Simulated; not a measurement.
Input

```
crystal:
  lattice:
    - [-2.0597807277, 3.5676448728, 0.0]
    - [-4.1195614554, 0.0, 0.0]
    - [-2.0597807277, 1.1892149576, 7.5534594919]
  atoms:
    - { symbol: Ca, position: [0.0, 0.0, 0.0] }
    - { symbol: Cu, position: [0.85545943, 0.85545943, 0.43362171] }
    - { symbol: Cu, position: [0.4386602, 0.4386602, 0.6840194] }
    - { symbol: Cu, position: [0.14454057, 0.14454057, 0.56637829] }
    - { symbol: Cu, position: [0.5613398, 0.5613398, 0.3159806] }
    - { symbol: As, position: [0.7478296, 0.7478296, 0.7565112] }
    - { symbol: As, position: [0.2521704, 0.2521704, 0.2434888] }
basis:
  ecutwfc: 420
  fft_grid_basis: typed
kpoints:
  mp_grid: { grid: [9, 9, 10] }
hamiltonian:
  xc: pbe
  pseudopotentials: { kind: paw }
scf:
  occupations: { method: gaussian, width: 0.05 }
  n_extra_bands: 7
output:
  forces: true
  stress: false
  eigenvalues: true
  bader: false
  write_density: false
  volumetric_format: npy
  band_densities:
    - { e_range: [-0.25, 0.25] }
    - { e_range: [-1.2, 0.0] }
    - { e_range: [0.0, 1.2] }
    - { e_range: [-6.81, -4.53] }
    - { e_range: [-4.53, -2.26] }
    - { e_range: [-12.8, -11.28] }
    - { e_range: [-22.11, -21.96] }
  dos:
    e_range: [-30, 8]
    de: 0.02
    method: { smearing: { sigma: 0.03, scheme: gaussian } }
    projected: { site_lists: { As: [As], Ca: [Ca], Cu: [Cu] } }
checkpoint:
  read: start.run
  write: ck
  compress: false
  write_wavefunctions: false
  write_every: 100000
```

Run with:

```sh
dft run input.yaml --threads 2 --pin off --max-ram 4096MiB --backend cpu --events-out ev --progress --plain --runs-dir out
```

The picture shows the conventional cell (a = 4.12 Å, b = 4.12 Å, c = 22.66 Å, α = 90.00°, β = 90.00°, γ = 120.00°).

Space group R-3m; the calculation finds a residual pressure of about 3 GPa at this fixed cell. The cell comes from a database of computed structures, not from a measurement.

Method: DFT PBE, scalar-relativistic, plane waves, PAW.

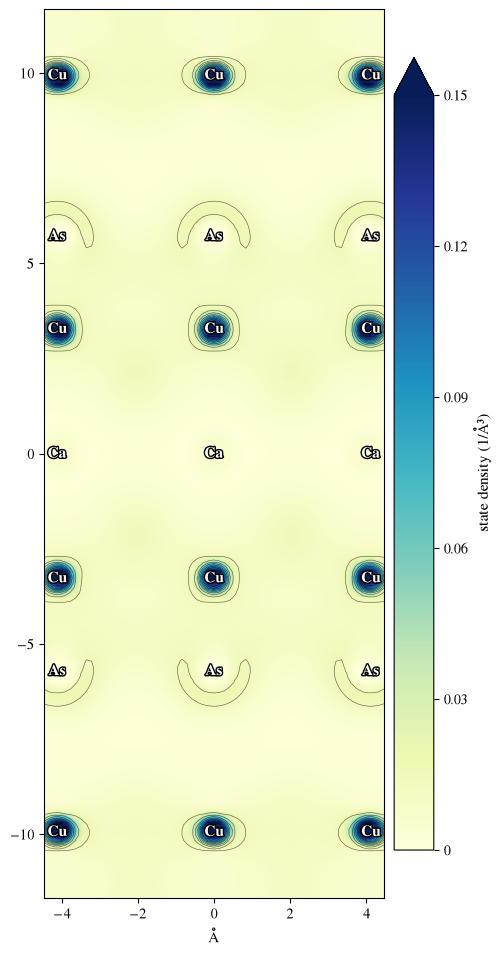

CaCu₄As₂. Density of the Kohn–Sham states from −6.8 to −4.5 eV about the Fermi level (the lower third of the occupied valence band), scaled to one electron a cell: a map on the (100) plane of the conventional cell.

Core electrons are frozen (PAW), so the fields are smoothed inside the atomic spheres.

Which atoms and orbitals make up these states?

Löwdin projections on the PAW files' atomic orbitals give Cu 3d (40 %), As 4p (40 %) and Cu 4s (20 %). In space (atomic cells sized by Bader volumes) the density divides as Cu about 60 %, As about 35 % and Ca little.

Cost of the run: 2.4 min on 2 threads of Arm Neoverse N1 (shared host), peak memory 1.3 GiB.
